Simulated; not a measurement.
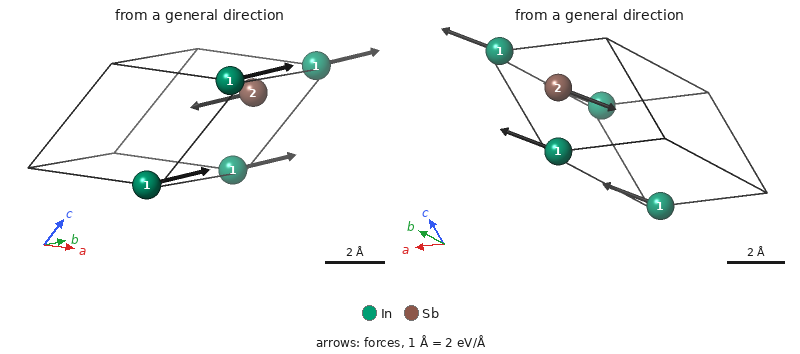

An orthographic spheres-only view of the structure, from two general directions. The wireframe shows the simulation cell. The arrows are the computed forces on the atoms.

System: InSb. Run with an electronic-structure code, DFT PBEsol, scalar-relativistic, plane waves, PAW and these settings: a cutoff energy of 420 eV, a 12×12×12 sampling of the Brillouin zone, Gaussian smearing of 0.15 eV, no spin polarisation.

Question: Is this an equilibrium geometry?

Answer: No. The atoms still feel forces of up to about 3.6 eV/Å, far above a usual threshold of 0.01 to 0.03 eV/Å.

Question: Where does the largest force act?

Answer: In1 and Sb2, about 3.6 eV/Å.

The structure was taken from a structure as deposited in the Crystallography Open Database. The cell was then strained or its atoms displaced on purpose. The program was used for an electronic-structure calculation on it.

Time and hardware: the PBEsol single point behind this (2 atoms in its input) took 47 s of wall time on one thread of Intel Xeon at 2.7 GHz, with a peak memory of 0.85 GiB. The host was shared, so the time is rough. The program was a development build.
